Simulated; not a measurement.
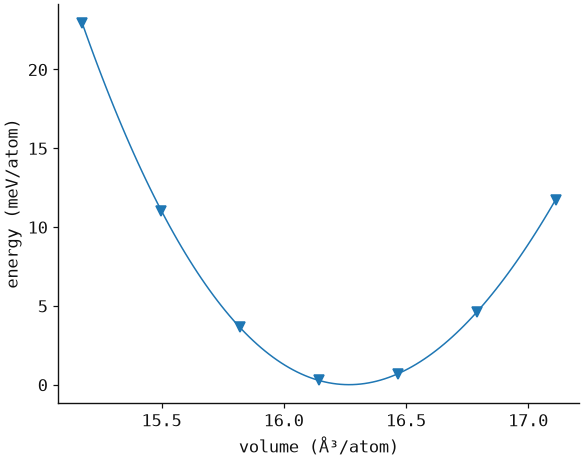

The figure shows the energy against volume for P, space group R-3m (No. 166).

The given structure:
```cif
data_structure
_symmetry_space_group_name_H-M 'P 1'
_symmetry_Int_Tables_number 1
_cell_length_a 3.7102
_cell_length_b 3.7102
_cell_length_c 3.7102
_cell_angle_alpha 55.437
_cell_angle_beta 55.437
_cell_angle_gamma 55.437
_cell_volume 32.29
loop_
_atom_site_label
_atom_site_type_symbol
_atom_site_fract_x
_atom_site_fract_y
_atom_site_fract_z
_atom_site_occupancy
P1 P 0.77292 0.77292 0.77292 1
P2 P 0.22708 0.22708 0.22708 1
```

Method: all-electron LAPW DFT, no spin polarisation; energies at scaled volumes of the given cell, shape and fractions fixed, counted from the fit's minimum, third-order Birch-Murnaghan fit. Level: r2SCAN.

- k mesh: 9×9×9
- occupations: Fermi–Dirac
- smearing width: 0.05 eV
- potentials: all electron LAPW, scalar relativistic
- program settings: basis error eV/atom 0.001

This calculation gives: equilibrium volume 16.27 Å³/atom and bulk modulus 91.6 GPa.

Now the level changes from r2SCAN to LDA. Predict the effect.

The equilibrium volume falls from 16.27 to 15.62 Å³/atom (−4.0 %) and the bulk modulus rises from 91.6 to 95.3 GPa (+4.0 %).

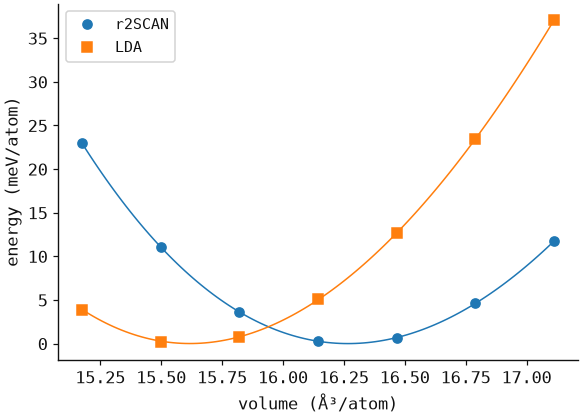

The two results together.

For both, limits of the calculation: the atomic fractions, and in a volume scan the shape, are frozen while scaling, which makes layered, chain and framework solids too stiff.

V0 and the bulk modulus come from third-order Birch–Murnaghan fits.

Wall-clock times with 2 atoms in the input: LDA equation of state, 59 s; r2SCAN equation of state, 69 s. They ran on one thread of Arm Neoverse V1. Each time covers all that its run computed. The hosts were shared, so the times are rough. The program was a development build.
